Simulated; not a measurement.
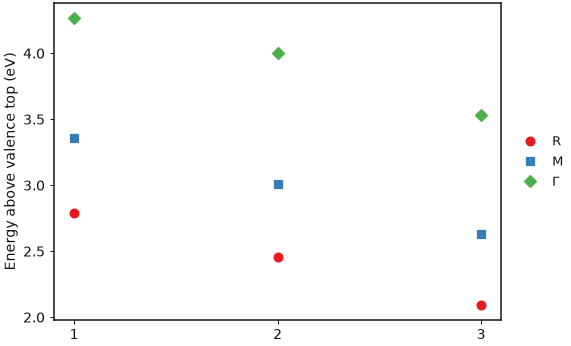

Lowest conduction level at each named k point, counted from the valence-band top at R, by several methods on one cell of cubic perovskite-type CsPbCl$_{3}$, space group Pm-3m (No. 221), 5 atoms in the cell, relaxed with r2SCAN; cubic a = 5.677 Å. All runs are without spin-orbit coupling and carry no moments.

### Which column is which method? They are HSE06, PBE and r2SCAN.

1 is HSE06; 2 is r2SCAN; 3 is PBE.

| method | program | R (eV) | M (eV) | Γ (eV) |
| --- | --- | --- | --- | --- |
| PBE | unnamed code | 2.09 | 2.63 | 3.53 |
| r2SCAN | unnamed code | 2.46 | 3.01 | 4.00 |
| HSE06 | unnamed code | 2.79 | 3.36 | 4.27 |

### Does HSE06 shift these levels rigidly from PBE?

The shifts are +0.70 eV at R, +0.73 eV at M and +0.74 eV at Γ, and at points that aren't plotted +0.75 eV (X): over the named points that both runs hold, a spread of 0.05 eV on a mean of 0.73 eV, so one shift describes them well.

Settings. PBE: built-in PAW set, 4×4×4 k mesh, 420 eV cutoff, Fermi-Dirac smearing of 0.02 eV. r2SCAN: built-in PAW set, 4×4×4 k mesh, 500 eV cutoff, fixed occupations. HSE06: built-in PAW set, 4×4×4 k mesh, 420 eV cutoff, fixed occupations.

Spin-orbit coupling is left out, which matters for Pb. CsPbCl3 is cubic only at high temperature; at room temperature it is distorted. r2SCAN and HSE06: the PAW data sets were made with another functional.

Wall time of the runs with 5 atoms in the input: PBE single point, 2.6 s; r2SCAN single point, 6 s; HSE06 single point, 1.8 min. They ran on 4 threads of Arm Neoverse V1. Launch command: `dft run input.yaml --threads 4 --pin off --max-ram 4608MiB --backend cpu --events-out ev --progress --plain --runs-dir out`. This isn't a like-for-like benchmark. The hosts were shared with other jobs. The program was a development build.
